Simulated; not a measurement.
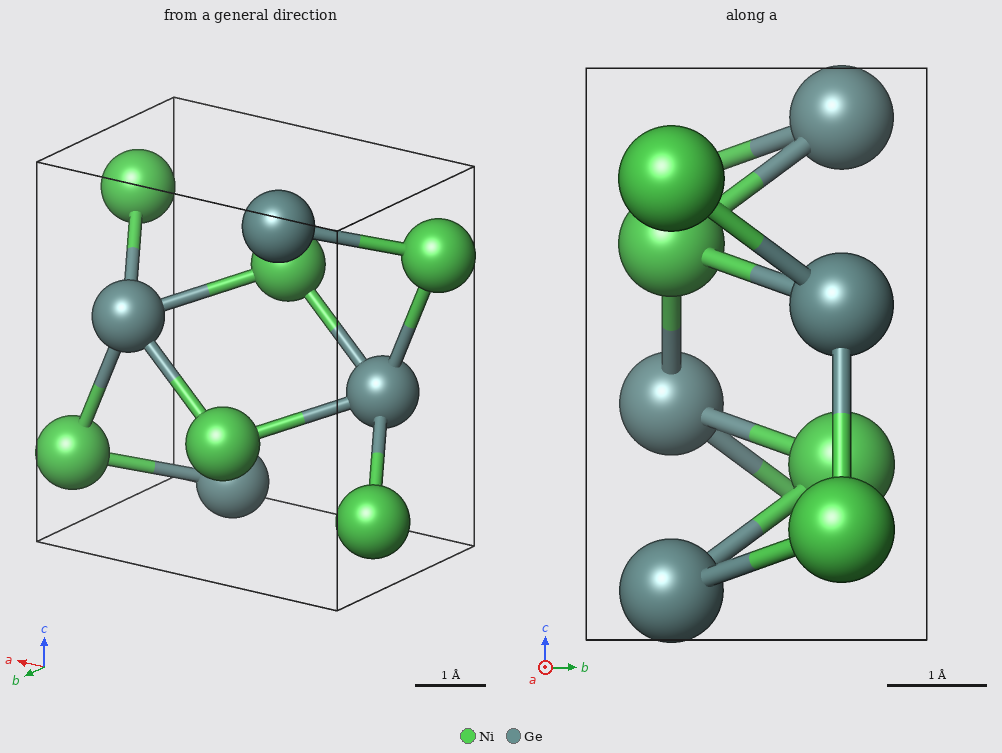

Shown here is a ball-and-stick view of the crystal, taken from a general direction and along the a axis. The frame is the conventional unit cell; atoms at its boundary are shown with their periodic copies.

Edges and angles: a = 5.29 Å, b = 3.46 Å, c = 5.81 Å, α = 90.00°, β = 90.00°, γ = 90.00°.

Pairs joined by sticks: Ge–Ni up to 2.93 Å (cut-off distances).

### Formula?

NiGe. The cell holds 4 Ni, 4 Ge, counting shared atoms by their share.

### Identify the space group.

Pnma (No. 62), with Ni on 4c and Ge on 4c.

### What kind of network do the bonds form?

The bonds build a three-dimensional framework.

The starting point was a structure as deposited in the Crystallography Open Database. The picture shows the end point of a geometry optimisation with DFT r2SCAN, scalar-relativistic, plane waves, PAW.

A run of the r2SCAN cell relaxation behind this (8 atoms in its input) needed 18 min on one thread of Intel Xeon Platinum 8259CL (Skylake/Cascade Lake), with a peak memory of 1.5 GiB. The host was shared with other jobs. The program was a development build.
